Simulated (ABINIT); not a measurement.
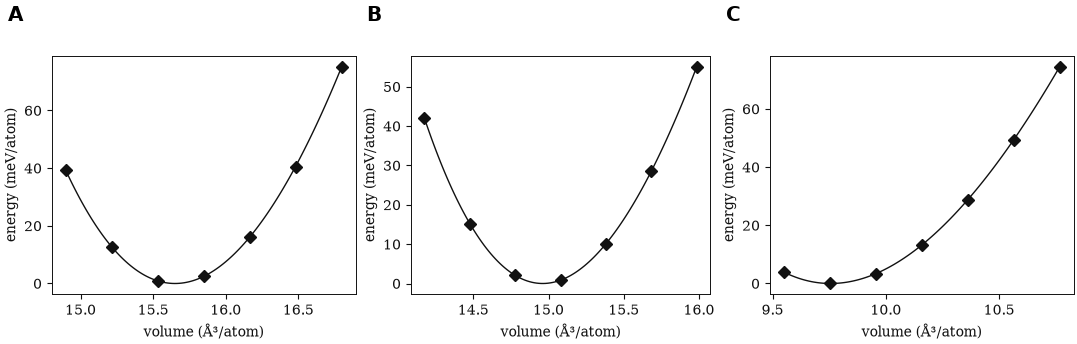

Each panel shows the energy against volume for one of these solids: Pt, Fm-3m (No. 225); TiC, Fm-3m (No. 225); W, Im-3m (No. 229).

Method: plane-wave DFT, no spin polarisation; energies at scaled volumes of the given cell, shape and fractions fixed, counted from the fit's minimum, third-order Birch-Murnaghan fit (ABINIT 10.8.3). Level: revPBE with D3(BJ).

Question: Match the panels to the solids.

Answer: A is W (energy from 0.96 meV/atom to 75.16 meV/atom, V0 15.65 Å³/atom, B0 321 GPa); B is Pt (energy from 0.85 meV/atom to 55.08 meV/atom, V0 14.96 Å³/atom, B0 290 GPa); C is TiC (energy from 0.06 meV/atom to 74.50 meV/atom, V0 9.756 Å³/atom, B0 276 GPa).

For Pt, limits of the calculation: pressures at fixed basis lie under the slope of the energies; spin-orbit coupling left out, heavy elements.

For TiC, limits of the calculation: pressures at fixed basis lie under the slope of the energies.

For W, limits of the calculation: pressures at fixed basis lie under the slope of the energies; the cutoff is too low for a sound stress, which is left out.

Run times: 3 timed runs behind this (revPBE+D3(BJ) equation of state) took 39 to 89 s of wall time each, on one thread of Arm Neoverse V1. Launch command: `abinit run.abi > log 2>&1`. The hosts were shared, so the times are rough.
